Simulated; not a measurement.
## Run report: AlN, geometry relaxation (part 1 of 3)

AlN (slab, 16 atoms in the cell), computed with DFT PBEsol, scalar-relativistic, plane waves, PAW, no spin polarisation.

The structure derives from an entry of the Crystallography Open Database. The input holds or restrains some coordinates. It belongs to a series of runs on one base structure; here: upper atoms moved at random (sigma 0.25 Å), then relaxed.

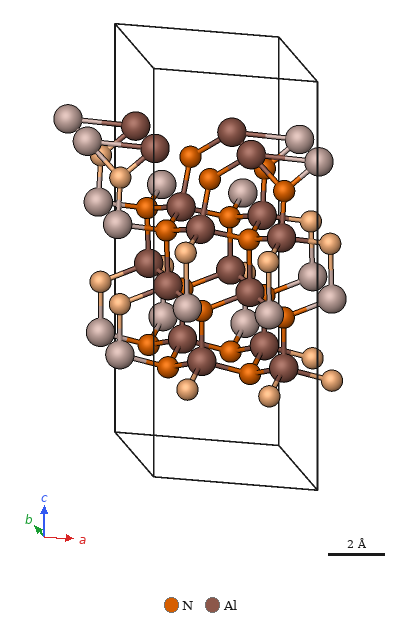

The structure as given in the input (ball-and-stick view of the 1 × 2 repeat of the cell, with the vacuum cut short, seen slightly off an axis; neighbours outside the cell are drawn fainter). An atom can appear more than once, as a periodic image.

Input file:
```yaml
crystal:
  lattice:
    - [6.2273852928, 0.0, 0.0]
    - [-1.5568463232, 2.6965369313, 0.0]
    - [0.0, 0.0, 23.0632484656]
  atoms:
    - { symbol: "N", position: [0.1666666667, 0.6666666667, 0.3251926983] }
    - { symbol: "N", position: [0.6666666667, 0.6666666667, 0.3251926983] }
    - { symbol: Al, position: [0.3333333333, 0.3333333333, 0.350693167] }
    - { symbol: Al, position: [0.8333333333, 0.3333333333, 0.350693167] }
    - { symbol: "N", position: [0.3333333333, 0.3333333333, 0.4332307432] }
    - { symbol: "N", position: [0.8333333333, 0.3333333333, 0.4332307432] }
    - { symbol: Al, position: [0.1666666667, 0.6666666667, 0.4587312119] }
    - { symbol: Al, position: [0.6666666667, 0.6666666667, 0.4587312119] }
    - { symbol: "N", position: [0.1568696284, 0.673379756, 0.5485763166] }
    - { symbol: "N", position: [0.6589591563, 0.6492326162, 0.5454834113] }
    - { symbol: Al, position: [0.322951572, 0.3172467365, 0.5671946428] }
    - { symbol: Al, position: [0.8196633757, 0.3326286369, 0.5635816448] }
    - { symbol: "N", position: [0.4018551093, 0.4992336, 0.644239447] }
    - { symbol: "N", position: [0.8499802523, 0.4529448732, 0.6362236849] }
    - { symbol: Al, position: [0.0883395596, 0.6772371526, 0.6810652639] }
    - { symbol: Al, position: [0.6546868741, 0.4988385735, 0.6899028338] }
basis:
  ecutwfc: 420
kpoints:
  mp_grid: { grid: [5, 9, 1] }
hamiltonian:
  xc: pbesol
scf:
  occupations: { method: gaussian, width: 0.05 }
output:
  forces: true
  eigenvalues: true
  write_density: true
  write_potential: true
  elf: true
  volumetric_format: npy
relax:
  adjacent_minimum: "off"
  f_tol: 0.02
  max_steps: 90
  constraints: [{ sites: [0, 1, 2, 3, 4, 5, 6, 7] }]
efield:
  axis: 3
  dipole_correction: true
  ramp_width: 0.04
```

Machine: 2 threads of Intel Xeon (Sapphire Rapids), 32 GiB of memory available, shared host.

Command:
```bash
dft run input.yaml --threads 2 --pin off --max-ram 5120MiB --backend cpu --events-out ev --progress --plain --runs-dir out
```

The program's output:
```
Engine: dft, x86_64-unknown-linux-gnu
Pseudopotentials: kind: paw
Pseudopotential: N, paw, valence charge 5, recommended cutoff 420 eV (normal), N.paw
Pseudopotential: Al, paw, valence charge 3, recommended cutoff 420 eV (normal), Al.paw
Functional definition: PBEsol
  exchange = pbesol_x
  correlation = pbesol_c
Crystal: 16 atoms, lattice volume = 387.287 Å³
Basis set: ecut = 420 eV, 7585 PW (Γ), exchange–correlation on 90×48×320 points (8 copies of the dense FFT grid, shifted against one another)
Bands: 48, of which v1, the nominal top of the filled ones, is band 32 counted from 1 (31 counted from 0)
Symmetry: 1 space group operations
Space group: P1 (ITA 1), of the structure as read, at distance tolerance 7.3e-5 Å
k-points: 23 of 45 (time reversal used)
Non-local potential: N, projectors of the file, l = 0: 2, l = 1: 2, l = 2: 1
Non-local potential: Al, projectors of the file, l = 0: 2, l = 1: 2, l = 2: 1
PAW form: soft (Blöchl's): semilocal exchange-correlation on the pseudo side does not see the compensation charge
PAW frozen core: N, regenerated for the run's functional, and the local potential with it (the file was generated under x = pbe(κ = 0.804, μ = 0.2195149727645171), c = pbe(β = 0.06672455060314922))
PAW frozen core: Al, regenerated for the run's functional, and the local potential with it (the file was generated under x = pbe(κ = 0.804, μ = 0.2195149727645171), c = pbe(β = 0.06672455060314922))
PAW one-centre angular grid: N, 110 points (default); XC on 64 Gauss nodes
PAW one-centre angular grid: Al, 110 points (default); XC on 64 Gauss nodes
Initial density: superposition of atomic densities (neutral atoms: chi_scale 0, normalization atom), corrected by the library's trained network
Initial wavefunctions: pseudopotential atomic-orbital guess
Functional: x = pbesol(κ = 0.804, μ = 0.12345679012345678), c = pbesol(β = 0.046)
SCF iter   1: F=—  HF=-7234.231744 eV  |F-HF|=—  |Δ(HF+E_count)|=         —  Δρ=1.33e-2  dr2=6.26e0  ethr=1.77e-3  p=0.226 e·Å  D=1.06e-1 V/Å  ΔV_dip=-2.44 eV  dr2_dipole=3.50e0  V_vac-E_F(+/−)=4.76/7.19 eV  ⟨swp⟩=9.0  Hψ=6456  notcnv=0  defer=152
efield: sawtooth ramp at fractional position 0.9875 (placed from the atoms, in the widest stretch of the axis that holds none; the zero of the levels goes with the place), width 0.0400; the density the first Hamiltonian is built on has a dipole p = 0.226 e·Å; the dipole correction subtracts the counter field D = 1.06e-1 V/Å, which shifts the + side's vacuum level by -2.44 eV against the − side's; the planar-averaged density in the ramp window peaks in size at 1.5e-5 e/Å³
preconditioner: auto → LDOS  [metal: Δε(μ)=0.027 eV  Ē_g=10.961 eV  σ=0.050 eV  W_gap=0.29  n_scr=42 (ndim 8)  ℏωp=15.1 eV  f_vac=0.476  D(μ)=12.86/eV (n_scr^D=98)  β→1.0]
SCF iter   2: F=—  HF=-7234.114505 eV  |F-HF|=—  |Δ(HF+E_count)|=   1.17e-1  Δρ=8.78e-3  dr2=1.14e0  ethr=1.77e-3  p=0.270 e·Å  D=1.26e-1 V/Å  ΔV_dip=-2.91 eV  dr2_dipole=5.11e-1  V_vac-E_F(+/−)=4.47/7.38 eV  ⟨swp⟩=2.3  Hψ=1428  notcnv=0  defer=217
SCF iter   3: F=—  HF=-7234.108577 eV  |F-HF|=—  |Δ(HF+E_count)|=   5.93e-3  Δρ=3.98e-3  dr2=4.61e-2  ethr=1.77e-3  p=0.275 e·Å  D=1.29e-1 V/Å  ΔV_dip=-2.96 eV  dr2_dipole=1.13e-2  V_vac-E_F(+/−)=4.51/7.48 eV  ⟨swp⟩=1.8  Hψ=986  notcnv=0  defer=217
SCF iter   4: F=—  HF=-7234.110883 eV  |F-HF|=—  |Δ(HF+E_count)|=   2.31e-3  Δρ=2.47e-3  dr2=8.68e-2  ethr=7.20e-5  p=0.277 e·Å  D=1.29e-1 V/Å  ΔV_dip=-2.98 eV  dr2_dipole=3.83e-2  V_vac-E_F(+/−)=4.49/7.48 eV  ⟨swp⟩=2.0  Hψ=1171  notcnv=0  defer=220
SCF iter   5: F=—  HF=-7234.108741 eV  |F-HF|=—  |Δ(HF+E_count)|=   2.14e-3  Δρ=1.54e-3  dr2=9.29e-3  ethr=7.20e-5  p=0.280 e·Å  D=1.31e-1 V/Å  ΔV_dip=-3.02 eV  dr2_dipole=1.37e-3  V_vac-E_F(+/−)=4.51/7.53 eV  ⟨swp⟩=1.7  Hψ=1015  notcnv=0  defer=220
SCF iter   6: F=—  HF=-7234.109669 eV  |F-HF|=—  |Δ(HF+E_count)|=   9.29e-4  Δρ=6.37e-4  dr2=3.50e-3  ethr=1.45e-5  p=0.285 e·Å  D=1.33e-1 V/Å  ΔV_dip=-3.08 eV  dr2_dipole=7.33e-4  V_vac-E_F(+/−)=4.51/7.59 eV  ⟨swp⟩=2.5  Hψ=1325  notcnv=0  defer=212
SCF iter   7: F=—  HF=-7234.110011 eV  |F-HF|=—  |Δ(HF+E_count)|=   3.41e-4  Δρ=4.20e-4  dr2=2.16e-3  ethr=5.47e-6  p=0.287 e·Å  D=1.34e-1 V/Å  ΔV_dip=-3.09 eV  dr2_dipole=6.64e-4  V_vac-E_F(+/−)=4.51/7.60 eV  ⟨swp⟩=2.0  Hψ=1213  notcnv=0  defer=213
SCF iter   8: F=—  HF=-7234.110126 eV  |F-HF|=—  |Δ(HF+E_count)|=   1.15e-4  Δρ=2.83e-4  dr2=7.85e-4  ethr=3.38e-6  p=0.287 e·Å  D=1.34e-1 V/Å  ΔV_dip=-3.10 eV  dr2_dipole=1.56e-4  V_vac-E_F(+/−)=4.51/7.60 eV  ⟨swp⟩=1.7  Hψ=1007  notcnv=0  defer=213
SCF iter   9: F=—  HF=-7234.110101 eV  |F-HF|=—  |Δ(HF+E_count)|=   2.51e-5  Δρ=1.94e-4  dr2=7.18e-4  ethr=1.23e-6  p=0.287 e·Å  D=1.34e-1 V/Å  ΔV_dip=-3.09 eV  dr2_dipole=2.73e-4  V_vac-E_F(+/−)=4.51/7.60 eV  ⟨swp⟩=1.5  Hψ=1122  notcnv=0  defer=213
SCF iter  10: F=—  HF=-7234.110121 eV  |F-HF|=—  |Δ(HF+E_count)|=   2.03e-5  Δρ=1.47e-4  dr2=1.29e-4  ethr=1.12e-6  p=0.287 e·Å  D=1.34e-1 V/Å  ΔV_dip=-3.09 eV  dr2_dipole=3.05e-6  V_vac-E_F(+/−)=4.51/7.60 eV  ⟨swp⟩=1.3  Hψ=926  notcnv=0  defer=213
SCF iter  11: F=—  HF=-7234.110110 eV  |F-HF|=—  |Δ(HF+E_count)|=   1.15e-5  Δρ=6.28e-5  dr2=3.10e-5  ethr=2.01e-7  p=0.286 e·Å  D=1.34e-1 V/Å  ΔV_dip=-3.09 eV  dr2_dipole=1.88e-7  V_vac-E_F(+/−)=4.51/7.59 eV  ⟨swp⟩=2.1  Hψ=1212  notcnv=0  defer=213
iter 12 did not close the SCF: its close was put off until two iterations running show no level that it waits for move by more than its bar (scf_convergence_deferred on its scf_iter line)
SCF iter  12: F=-7234.110107 eV  HF=-7234.110109 eV  |F-HF|=2.07e-6  |Δ(HF+E_count)|=   1.00e-6  Δρ=3.21e-5  dr2=9.40e-6  ethr=1.56e-8  p=0.286 e·Å  D=1.34e-1 V/Å  ΔV_dip=-3.08 eV  dr2_dipole=4.65e-7  V_vac-E_F(+/−)=4.51/7.59 eV  ⟨swp⟩=35.0  Hψ=13715  notcnv=0
iter 13 did not close the SCF: its close was put off until two iterations running show no level that it waits for move by more than its bar (scf_convergence_deferred on its scf_iter line)
SCF iter  13: F=-7234.110106 eV  HF=-7234.110114 eV  |F-HF|=7.35e-6  |Δ(HF+E_count)|=   4.93e-6  Δρ=2.44e-5  dr2=6.95e-6  ethr=1.47e-8  p=0.286 e·Å  D=1.34e-1 V/Å  ΔV_dip=-3.08 eV  dr2_dipole=1.54e-6  V_vac-E_F(+/−)=4.51/7.59 eV  ⟨swp⟩=18.7  Hψ=10570  notcnv=0
SCF iter  14: F=-7234.110114 eV  HF=-7234.110113 eV  |F-HF|=6.52e-7  |Δ(HF+E_count)|=   5.30e-7  Δρ=8.46e-6  dr2=2.52e-7  ethr=1.09e-8  p=0.286 e·Å  D=1.34e-1 V/Å  ΔV_dip=-3.08 eV  dr2_dipole=3.48e-8  V_vac-E_F(+/−)=4.51/7.59 eV  ⟨swp⟩=12.8  Hψ=8890  notcnv=0
SCF 1 converged in 14 iterations: F = -7234.110114 eV  dr2 = 2.52e-7
  greatest PAW one-centre occupation: 0.819 electrons in one spin orbital (limit 2), on the N atom at site 13 (counted from 0), in its partial waves of l = 0
relax step   1: F+E_penalty+E_count = -7234.11011372 eV  Δ(F+E_penalty+E_count) = +0.000e0 eV  max|allowed force component| = 5.461e0 eV/Å  Δτ_max = 0.0000 Å  (14 SCF iters, dr2 threshold 1.00e-5 eV, accepted)
Initial density: handed on by an earlier stage of this run
Initial wavefunctions: those handed on with the density
SCF iter   1: F=—  HF=-7236.502492 eV  |F-HF|=—  |Δ(HF+E_count)|=         —  Δρ=1.53e-2  dr2=6.64e0  ethr=3.10e-3  p=0.286 e·Å  D=1.34e-1 V/Å  ΔV_dip=-3.08 eV  dr2_dipole=3.64e0  V_vac-E_F(+/−)=4.46/7.54 eV  ⟨swp⟩=4.1  Hψ=3125  notcnv=0  defer=164
efield: sawtooth ramp at fractional position 0.9875 (handed on by an earlier solve), width 0.0400; the density the first Hamiltonian is built on has a dipole p = 0.286 e·Å; the dipole correction subtracts the counter field D = 1.34e-1 V/Å, which shifts the + side's vacuum level by -3.08 eV against the − side's; the planar-averaged density in the ramp window peaks in size at 6.9e-7 e/Å³
preconditioner: auto → LDOS  [metal: Δε(μ)=0.007 eV  Ē_g=11.111 eV  σ=0.050 eV  W_gap=0.07  n_scr=42 (ndim 8)  ℏωp=15.1 eV  f_vac=0.477  D(μ)=16.31/eV (n_scr^D=150)  β→1.0]
SCF iter   2: F=—  HF=-7236.251810 eV  |F-HF|=—  |Δ(HF+E_count)|=   2.51e-1  Δρ=7.02e-3  dr2=5.85e-1  ethr=3.10e-3  p=0.293 e·Å  D=1.37e-1 V/Å  ΔV_dip=-3.15 eV  dr2_dipole=3.04e-1  V_vac-E_F(+/−)=4.41/7.56 eV  ⟨swp⟩=2.5  Hψ=1963  notcnv=0  defer=217
SCF iter   3: F=—  HF=-7236.258428 eV  |F-HF|=—  |Δ(HF+E_count)|=   6.62e-3  Δρ=3.90e-3  dr2=2.70e-1  ethr=9.14e-4  p=0.296 e·Å  D=1.38e-1 V/Å  ΔV_dip=-3.19 eV  dr2_dipole=1.13e-1  V_vac-E_F(+/−)=4.40/7.60 eV  ⟨swp⟩=2.1  Hψ=1590  notcnv=0  defer=218
SCF iter   4: F=—  HF=-7236.244803 eV  |F-HF|=—  |Δ(HF+E_count)|=   1.36e-2  Δρ=2.26e-3  dr2=9.10e-2  ethr=4.22e-4  p=0.297 e·Å  D=1.39e-1 V/Å  ΔV_dip=-3.20 eV  dr2_dipole=5.00e-2  V_vac-E_F(+/−)=4.38/7.58 eV  ⟨swp⟩=2.3  Hψ=1530  notcnv=0  defer=218
SCF iter   5: F=—  HF=-7236.242633 eV  |F-HF|=—  |Δ(HF+E_count)|=   2.17e-3  Δρ=1.13e-3  dr2=1.05e-2  ethr=1.42e-4  p=0.297 e·Å  D=1.39e-1 V/Å  ΔV_dip=-3.20 eV  dr2_dipole=1.91e-3  V_vac-E_F(+/−)=4.39/7.59 eV  ⟨swp⟩=1.7  Hψ=1201  notcnv=0  defer=218
SCF iter   6: F=—  HF=-7236.242173 eV  |F-HF|=—  |Δ(HF+E_count)|=   4.60e-4  Δρ=1.01e-3  dr2=1.24e-2  ethr=1.64e-5  p=0.297 e·Å  D=1.39e-1 V/Å  ΔV_dip=-3.20 eV  dr2_dipole=4.79e-3  V_vac-E_F(+/−)=4.39/7.58 eV  ⟨swp⟩=2.0  Hψ=1601  notcnv=0  defer=218
SCF iter   7: F=—  HF=-7236.241571 eV  |F-HF|=—  |Δ(HF+E_count)|=   6.02e-4  Δρ=5.46e-4  dr2=2.78e-3  ethr=1.64e-5  p=0.296 e·Å  D=1.38e-1 V/Å  ΔV_dip=-3.19 eV  dr2_dipole=3.04e-4  V_vac-E_F(+/−)=4.39/7.58 eV  ⟨swp⟩=1.7  Hψ=954  notcnv=0  defer=218
SCF iter   8: F=—  HF=-7236.241592 eV  |F-HF|=—  |Δ(HF+E_count)|=   2.15e-5  Δρ=3.55e-4  dr2=1.49e-3  ethr=4.35e-6  p=0.296 e·Å  D=1.38e-1 V/Å  ΔV_dip=-3.19 eV  dr2_dipole=4.43e-4  V_vac-E_F(+/−)=4.39/7.58 eV  ⟨swp⟩=2.4  Hψ=1376  notcnv=0  defer=218
SCF iter   9: F=—  HF=-7236.241631 eV  |F-HF|=—  |Δ(HF+E_count)|=   3.84e-5  Δρ=2.67e-4  dr2=5.55e-4  ethr=2.33e-6  p=0.295 e·Å  D=1.38e-1 V/Å  ΔV_dip=-3.18 eV  dr2_dipole=2.69e-6  V_vac-E_F(+/−)=4.39/7.58 eV  ⟨swp⟩=1.6  Hψ=955  notcnv=0  defer=218
SCF iter  10: F=—  HF=-7236.241611 eV  |F-HF|=—  |Δ(HF+E_count)|=   2.00e-5  Δρ=1.74e-4  dr2=2.95e-4  ethr=8.67e-7  p=0.295 e·Å  D=1.38e-1 V/Å  ΔV_dip=-3.18 eV  dr2_dipole=4.56e-5  V_vac-E_F(+/−)=4.40/7.58 eV  ⟨swp⟩=1.9  Hψ=1075  notcnv=0  defer=218
SCF iter  11: F=—  HF=-7236.241600 eV  |F-HF|=—  |Δ(HF+E_count)|=   1.12e-5  Δρ=1.17e-4  dr2=1.02e-4  ethr=4.60e-7  p=0.295 e·Å  D=1.38e-1 V/Å  ΔV_dip=-3.18 eV  dr2_dipole=5.23e-7  V_vac-E_F(+/−)=4.40/7.58 eV  ⟨swp⟩=1.5  Hψ=1037  notcnv=0  defer=218
SCF iter  12: F=-7236.241574 eV  HF=-7236.241588 eV  |F-HF|=1.41e-5  |Δ(HF+E_count)|=   1.13e-5  Δρ=6.29e-5  dr2=3.46e-5  ethr=1.56e-7  p=0.295 e·Å  D=1.38e-1 V/Å  ΔV_dip=-3.18 eV  dr2_dipole=6.97e-7  V_vac-E_F(+/−)=4.40/7.57 eV  ⟨swp⟩=29.1  Hψ=13391  notcnv=0
SCF 2 converged in 12 iterations: F = -7236.241574 eV  dr2 = 3.46e-5
  greatest PAW one-centre occupation: 0.810 electrons in one spin orbital (limit 2), on the N atom at site 13 (counted from 0), in its partial waves of l = 0
relax step   2: F+E_penalty+E_count = -7236.24157430 eV  Δ(F+E_penalty+E_count) = -2.131e0 eV  max|allowed force component| = 4.074e0 eV/Å  Δτ_max = 0.1949 Å  (12 SCF iters, dr2 threshold 1.00e-4 eV, accepted)
[... from here on the SCF iterations and repeated set-up lines of each step are left out, up to the last step ...]
SCF 3 converged in 12 iterations: F = -7237.946460 eV  dr2 = 1.47e-5
relax step   3: F+E_penalty+E_count = -7237.94646005 eV  Δ(F+E_penalty+E_count) = -1.705e0 eV  max|allowed force component| = 1.674e0 eV/Å  Δτ_max = 0.1952 Å  (12 SCF iters, dr2 threshold 1.00e-4 eV, accepted)
SCF 4 converged in 11 iterations: F = -7238.961258 eV  dr2 = 4.44e-5
relax step   4: F+E_penalty+E_count = -7238.96125763 eV  Δ(F+E_penalty+E_count) = -1.015e0 eV  max|allowed force component| = 1.787e0 eV/Å  Δτ_max = 0.1955 Å  (11 SCF iters, dr2 threshold 1.00e-4 eV, accepted)
SCF 5 converged in 9 iterations: F = -7239.531505 eV  dr2 = 3.32e-5
relax step   5: F+E_penalty+E_count = -7239.53150530 eV  Δ(F+E_penalty+E_count) = -5.702e-1 eV  max|allowed force component| = 8.464e-1 eV/Å  Δτ_max = 0.1954 Å  (9 SCF iters, dr2 threshold 1.00e-4 eV, accepted)
SCF 6 converged in 9 iterations: F = -7239.645432 eV  dr2 = 1.43e-5
relax step   6: F+E_penalty+E_count = -7239.64543163 eV  Δ(F+E_penalty+E_count) = -1.139e-1 eV  max|allowed force component| = 2.342e-1 eV/Å  Δτ_max = 0.1897 Å  (9 SCF iters, dr2 threshold 1.00e-4 eV, accepted)
SCF 7 converged in 11 iterations: F = -7239.662076 eV  dr2 = 1.03e-7
relax step   7: F+E_penalty+E_count = -7239.66207574 eV  Δ(F+E_penalty+E_count) = -1.664e-2 eV  max|allowed force component| = 1.641e-1 eV/Å  Δτ_max = 0.0884 Å  (11 SCF iters, dr2 threshold 4.20e-6 eV, accepted)
SCF 8 converged in 12 iterations: F = -7239.674340 eV  dr2 = 2.92e-7
relax step   8: F+E_penalty+E_count = -7239.67433958 eV  Δ(F+E_penalty+E_count) = -1.226e-2 eV  max|allowed force component| = 1.691e-1 eV/Å  Δτ_max = 0.0831 Å  (12 SCF iters, dr2 threshold 2.06e-6 eV, accepted)
SCF 9 converged in 7 iterations: F = -7239.678780 eV  dr2 = 3.44e-6
relax step   9: F+E_penalty+E_count = -7239.67878038 eV  Δ(F+E_penalty+E_count) = -4.441e-3 eV  max|allowed force component| = 4.570e-2 eV/Å  Δτ_max = 0.0381 Å  (7 SCF iters, dr2 threshold 1.40e-5 eV, accepted)
SCF 10 converged in 9 iterations: F = -7239.679004 eV  dr2 = 6.06e-8
```

Cost: the PBEsol relaxation behind this (16 atoms in its input) took 4.4 min of wall time on 2 threads of Intel Xeon Platinum 8488C (Sapphire Rapids). The machine was shared, so the time is rough. The program was a development build.
